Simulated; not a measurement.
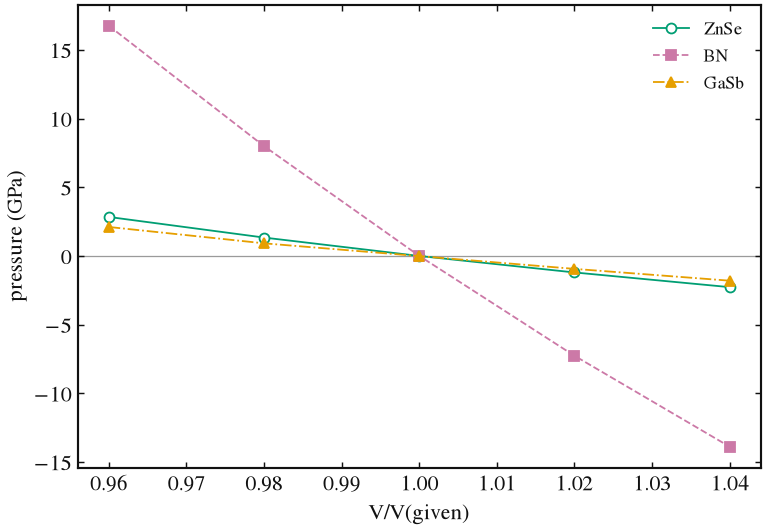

Caption: Pressure against V/V(given), with one curve for each compound, for BN, GaSb and ZnSe (all in space group F-43m (No. 216)).

Settings that differ: ZnSe: k mesh 8×8×8; BN: k mesh 12×12×12; GaSb: k mesh 6×6×6; V(given) differs: ZnSe 22.60 Å³/atom, BN 5.86 Å³/atom, GaSb 28.84 Å³/atom.

For ZnSe, the pressure falls from 2.84 GPa at V/V(given) 0.96 to −2.27 GPa at 1.04, and changes sign near 1.00. For BN, the pressure falls from 16.76 GPa at V/V(given) 0.96 to −13.88 GPa at 1.04, and changes sign near 1.00. For GaSb, the pressure falls from 2.11 GPa at V/V(given) 0.96 to −1.80 GPa at 1.04, and changes sign near 1.00.

Calculation: plane-wave density functional theory, PAW datasets, Gaussian smearing 0.05 eV: equation of state, the given zero-pressure cell scaled in volume with shape and atoms relaxed (as far as symmetry leaves them free). Level: PBE with D3(BJ), no spin polarisation.

exact exchange fraction 0; fraction rule fixed; exchange screening 0 1/Å; wave cutoff 420 eV.

Note: no spin-orbit coupling, which matters for these elements (GaSb).

Time and hardware: 15 of the runs behind this (inputs of 2 atoms) took 0.36 to 0.65 s of wall time each (median 0.61 s), on 4 threads of Arm Neoverse V1 or Arm Neoverse V2. Launch command: `dft run input.yaml --threads 4 --pin off --max-ram 8192MiB --backend cpu --events-out ev --progress --plain --runs-dir out`. The hosts were shared, and the program was a development build.
